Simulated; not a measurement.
NaCuO$_{2}$

The calculation's input:

```
crystal:
  lattice:
    - [3.1770277081, -1.374, 0.0]
    - [3.1770277081, 1.374, 0.0]
    - [-3.1215948533, 0.0, 5.24582714]
  atoms:
    - { symbol: Na, position: [0.5, 0.5, 0.5] }
    - { symbol: Cu, position: [0.0, 0.0, 0.0] }
    - { symbol: O, position: [0.655, 0.655, 0.23] }
    - { symbol: O, position: [0.345, 0.345, 0.77] }
basis:
  ecutwfc: 420
kpoints:
  mp_grid: { grid: [14, 14, 8] }
hamiltonian:
  xc: pbe
scf:
  occupations: { method: gaussian, width: 0.02 }
output:
  forces: true
  stress: true
  eigenvalues: true
  write_density: true
  write_potential: true
  elf: true
  volumetric_format: npy
relax:
  adjacent_minimum: "off"
  f_tol: 0.01
  max_steps: 80
  cell: { stress_tol: 0.05 }
```

Run with:

```sh
dft run input.yaml --threads 1 --pin off --max-ram 2560MiB --backend cpu --events-out ev --progress --plain --runs-dir out
```

Below, planes, directions and counts refer to the conventional cell (a = 6.67 Å, b = 2.77 Å, c = 6.12 Å, α = 90.00°, β = 120.34°, γ = 90.00°).

The fields are those of the run's last geometry, not of the input's.

Space group C2/m; started from the database_12 prototype, which need not be the ambient phase; computed without spin polarisation.

Computed with an electronic-structure code, DFT PBE, scalar-relativistic, plane waves, PAW.

The density is the valence pseudo-density of a PAW calculation; it isn't the true density close to the nuclei.

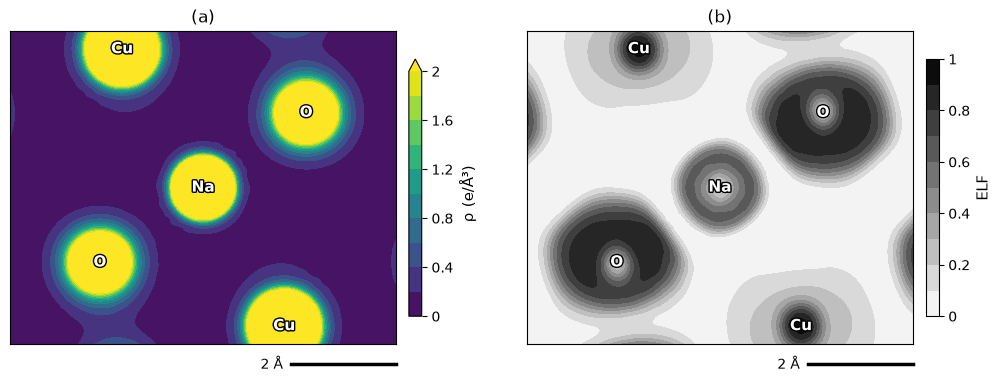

Figure 1. (a) valence pseudo-density; (b) electron localisation function on the (010) plane of the conventional cell.

Question: What does the map show?

Answer: Atoms in the plane: Na, Cu and O.
Na–O (2.43 Å): ρ at the midpoint is about 0.14 e/Å³; the ELF is about 0.15 at the midpoint: a closed-shell, largely ionic contact.
Between the atoms the lowest density in this plane is 0.009 e/Å³.
The features right at Na and Cu lie inside the PAW spheres, where the map follows smoothed inner orbitals and isn't to be read closely.

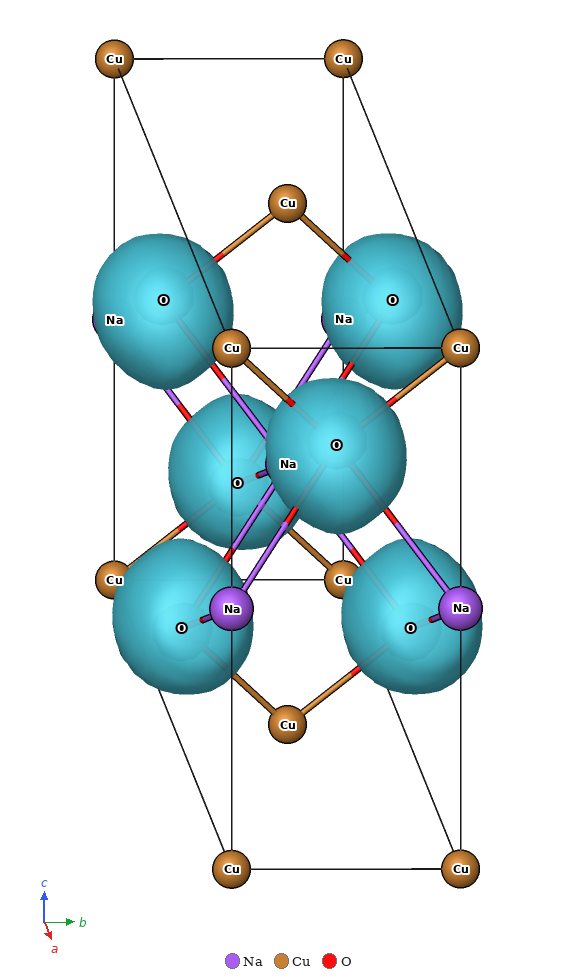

Figure 2. Isosurface of the electron localisation function at 0.65 (cyan), seen at an oblique angle. Core shells and regions of very low density are left out. Sticks mark near contacts.

Question: Where are the electrons localised?

Answer: The ELF exceeds this value in four regions wrapped around O (the valence shell of each), counted in one cell of 8 atoms. Any copies at cell faces, edges or corners count once. Profiles from the grid: Cu–O (1.85 Å): the ELF peaks at about 0.80 in the valence shell of O, 0.6 Å from its nucleus, and is about 0.30 at the midpoint; no shared electron pair shows on this line. Na–O (2.41 Å): the ELF peaks at about 0.85 in the valence shell of O, 0.6 Å from its nucleus, and is about 0.10 at the midpoint; a closed-shell, largely ionic contact.

Question: Does the calculation give a band gap?

Answer: It is gapped, with a Kohn–Sham gap of 0.48 eV at the computed k-points (the band edges may lie off the mesh, which would make the gap smaller).

The PBE cell relaxation behind this (4 atoms in its input) took 6 min on one thread of Arm Neoverse V1, with a peak memory of 0.65 GiB. The host was shared, and the program was a development build.
